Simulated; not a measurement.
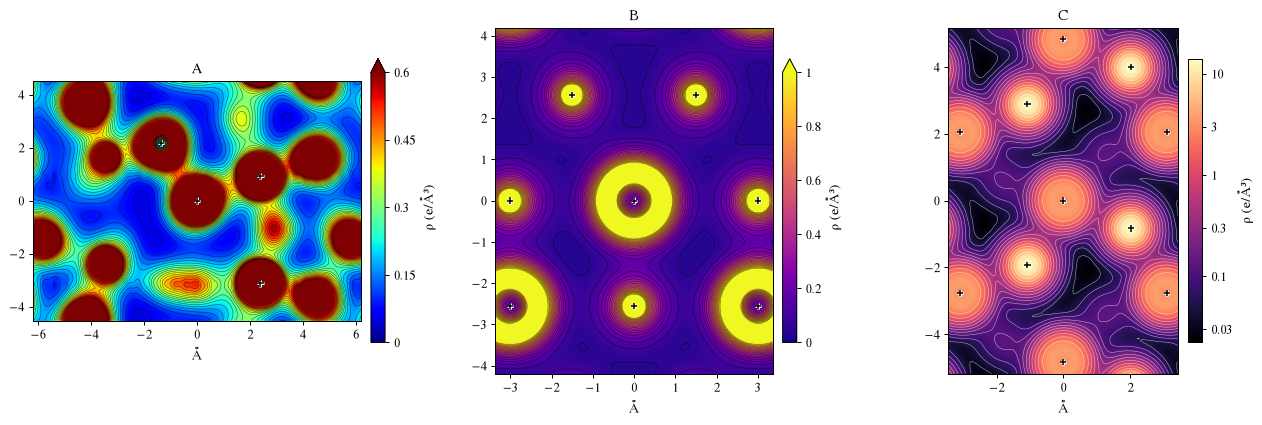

The valence charge density (pseudo) of 3 systems, each on a plane through atoms (crosses mark nuclei in the plane).

All numbers below come from DFT PBE, scalar-relativistic, plane waves, PAW.

System 1: YF3, the (010) plane of the conventional cell. Space group Pnma.

```
Y F
1.0
     6.18926    0.00000    0.00000
     0.00000    6.92629    0.00000
     0.00000    0.00000    4.82784
Y F
4 12
Direct
  0.36408 0.25000 0.03701
  0.13592 0.75000 0.53701
  0.86408 0.25000 0.46299
  0.63592 0.75000 0.96299
  0.53764 0.25000 0.63571
  0.96236 0.75000 0.13571
  0.03764 0.25000 0.86429
  0.46236 0.75000 0.36429
  0.15995 0.06434 0.34601
  0.34005 0.93566 0.84601
  0.65995 0.43566 0.15399
  0.84005 0.56434 0.65399
  0.84005 0.93566 0.65399
  0.65995 0.06434 0.15399
  0.34005 0.56434 0.84601
  0.15995 0.43566 0.34601
```

System 2: BaH2, the (110) plane of the conventional cell. Space group P6₃/mmc; a structure from a database of computed crystals, not necessarily the ambient phase.

```yaml
crystal:
  lattice:
    - [4.43735, 0.00000, 0.00000]
    - [-2.21868, 3.84286, 0.00000]
    - [0.00000, 0.00000, 6.02499]
  atoms:
    - { symbol: Ba, position: [0.66667, 0.33333, 0.75000] }
    - { symbol: Ba, position: [0.33333, 0.66667, 0.25000] }
    - { symbol: H, position: [0.33333, 0.66667, 0.75000] }
    - { symbol: H, position: [0.66667, 0.33333, 0.25000] }
    - { symbol: H, position: [0.00000, 0.00000, 0.50000] }
    - { symbol: H, position: [0.00000, 0.00000, 0.00000] }
```

System 3: CoSbS, the (110) plane of the conventional cell. Space group Pbca; computed without spin polarisation.

**Match each panel to its system.**

Panel A is system 3, CoSbS: the plane holds Co, Sb and S. Sb–S (2.55 Å): ρ is about 0.49 e/Å³ halfway. Panel B is system 2, BaH2: the plane holds Ba and H. Ba–H (2.56 Å): ρ at the midpoint is about 0.29 e/Å³. Panel C is system 1, YF3: the plane holds Y and F. Y–F (2.19 Å): ρ is about 0.48 e/Å³ halfway.

Time and hardware: 3 timed runs behind this (PBE cell relaxation; inputs of 6 to 24 atoms) took 21 s to 4 min of wall time each, on 2 to 8 threads of AMD EPYC 7R43 (Zen 3) or Arm Neoverse V1. Launch command of the longest: `dft run input.yaml --threads 4 --pin off --max-ram 10240MiB --backend cpu --events-out ev --progress --plain --runs-dir out`. The hosts were shared with other jobs. The program was a development build.
